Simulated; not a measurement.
## Electronic structure of Ti₉AsO₂₀ (cell with a defect) in real space

Input

```
crystal:
  lattice:
    - [-5.6531885842, 1.8843961947, -4.7791519191]
    - [-1.8843961947, -5.6531885842, 4.7791519191]
    - [1.8843961947, 5.6531885842, 4.7791519191]
  atoms:
    - { symbol: As, position: [0.4, 0.6, 0.8], spin: 0.143 }
    - { symbol: Ti, position: [0.0, 0.0, 0.0] }
    - { symbol: Ti, position: [0.8, 0.2, 0.6] }
    - { symbol: Ti, position: [0.6, 0.4, 0.2] }
    - { symbol: Ti, position: [0.2, 0.8, 0.4] }
    - { symbol: Ti, position: [0.7, 0.55, 0.65] }
    - { symbol: Ti, position: [0.3, 0.95, 0.85] }
    - { symbol: Ti, position: [0.1, 0.15, 0.45] }
    - { symbol: Ti, position: [0.9, 0.35, 0.05] }
    - { symbol: Ti, position: [0.5, 0.75, 0.25] }
    - { symbol: O, position: [0.7, 0.7574304757, 0.8574304757], spin: 0.143 }
    - { symbol: O, position: [0.3, 0.1574304757, 0.0574304757] }
    - { symbol: O, position: [0.1, 0.3574304757, 0.6574304757], spin: 0.143 }
    - { symbol: O, position: [0.9, 0.5574304757, 0.2574304757] }
    - { symbol: O, position: [0.5, 0.9574304757, 0.4574304757] }
    - { symbol: O, position: [0.6, 0.6074304757, 0.4074304757] }
    - { symbol: O, position: [0.2, 0.0074304757, 0.6074304757] }
    - { symbol: O, position: [1.0, 0.2074304757, 0.2074304757] }
    - { symbol: O, position: [0.8, 0.4074304757, 0.8074304757] }
    - { symbol: O, position: [0.4, 0.8074304757, 0.0074304757], spin: 0.143 }
    - { symbol: O, position: [0.7, 0.3425695243, 0.4425695243] }
    - { symbol: O, position: [0.3, 0.7425695243, 0.6425695243], spin: 0.143 }
    - { symbol: O, position: [0.1, 0.9425695243, 0.2425695243] }
    - { symbol: O, position: [0.9, 0.1425695243, 0.8425695243] }
    - { symbol: O, position: [0.5, 0.5425695243, 0.0425695243], spin: 0.143 }
    - { symbol: O, position: [0.4, 0.3925695243, 0.5925695243], spin: 0.143 }
    - { symbol: O, position: [1.0, 0.7925695243, 0.7925695243] }
    - { symbol: O, position: [0.8, 0.9925695243, 0.3925695243] }
    - { symbol: O, position: [0.6, 0.1925695243, 0.9925695243] }
    - { symbol: O, position: [0.2, 0.5925695243, 0.1925695243] }
  host:
    lattice:
      - [-1.8843961947, 1.8843961947, 4.7791519191]
      - [1.8843961947, -1.8843961947, 4.7791519191]
      - [1.8843961947, 1.8843961947, -4.7791519191]
    atoms:
      - { symbol: Ti, position: [0.0, 0.0, 0.0] }
      - { symbol: Ti, position: [0.75, 0.25, 0.5] }
      - { symbol: O, position: [0.9574304757, 0.4574304757, 0.5] }
      - { symbol: O, position: [0.2074304757, 0.2074304757, 0.0] }
      - { symbol: O, position: [0.5425695243, 0.0425695243, 0.5] }
      - { symbol: O, position: [0.7925695243, 0.7925695243, 0.0] }
basis:
  ecutwfc: 420
  xc_grid: 2
kpoints:
  mp_grid: { grid: [2, 2, 2], shift: [0.5, 0.5, 0.5] }
hamiltonian:
  xc: pbesol
scf:
  occupations: { method: gaussian, width: 0.02 }
  lower_state_search: "off"
output:
  forces: true
  stress: false
  eigenvalues: true
  populations: true
  charged_corrections:
    defect_position: [0.4, 0.6, 0.8]
    epsilon: [[61.3778, 0.0, 0.0], [0.0, 61.3778, 0.0], [0.0, 0.0, 29.3022]]
  write_density: true
  write_potential: true
  elf: true
  volumetric_format: npy
magnetization:
  spin_polarized: true
relax:
  adjacent_minimum: "off"
  f_tol: 0.03
  max_steps: 40
```

Run with:

```sh
dft run input.yaml --threads 8 --pin off --max-ram 16384MiB --backend cpu --events-out ev --progress --plain --runs-dir out
```

The fields are those of the run's last geometry, not of the input's.

Spin-polarised.

Method: DFT PBEsol, scalar-relativistic, plane waves, PAW.

In a PAW calculation such maps are meaningful between the atoms, not at the nuclei.

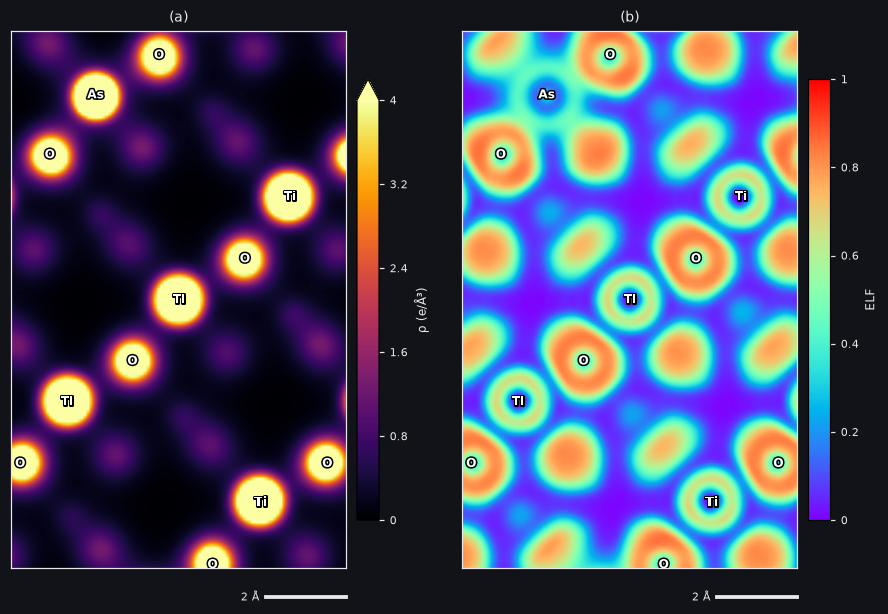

Figure 1. (a) valence electron density; (b) ELF on the (110) plane of the calculation cell.

> Read the bonding off the picture.

The section cuts through As, Ti and O sites.
Atoms just off the plane (Ti, 0.9 Å away and O, 0.7 Å away) can leave unmarked features too.
As–O (1.87 Å): the density is about 0.92 e/Å³ at the midpoint; the ELF peaks at about 0.80 in the valence shell of O, 0.6 Å from its nucleus, and is about 0.55 at the midpoint.
Ti–O (1.94 Å): the density is about 0.74 e/Å³ at the midpoint; the ELF peaks at about 0.85 in the valence shell of O, 0.6 Å from its nucleus, and is about 0.20 at the midpoint (no shared electron pair shows on this line).
Ti–O (1.97 Å): the density is about 0.66 e/Å³ at the midpoint; the ELF peaks at about 0.80 in the valence shell of O, 0.6 Å from its nucleus, and is about 0.20 at the midpoint: no shared electron pair shows on this line.
Between the atoms the lowest density in this plane is 0.02 e/Å³.
The features right at Ti lie inside the PAW spheres, where the map follows smoothed inner orbitals and isn't to be read closely.

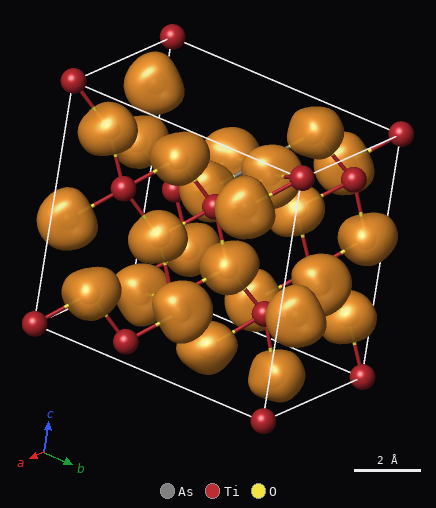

Figure 2. Isosurface of the ELF at 0.65 (orange), seen slightly off an axis. Core shells and regions of very low density are left out. Sticks mark near contacts.

> Identify the bonds, lone pairs and shells in this picture.

The ELF exceeds this value in 20 regions wrapped around O (the valence shell of each), counted in one cell of 30 atoms. Any copies at cell faces, edges or corners count once. Profiles from the grid: Ti–O (1.89 Å): the ELF peaks at about 0.80 in the valence shell of O, 0.6 Å from its nucleus, and is about 0.25 at the midpoint: no localised pair shows between them.

> Does the calculation give a band gap?

It has no gap at the Fermi level at this level of theory.

The PBEsol relaxation behind this (30 atoms in its input) took 2.5 min of wall time on 8 threads of Arm Neoverse V1, with a peak memory of 1.8 GiB. The machine was shared with other jobs. The program was a development build.
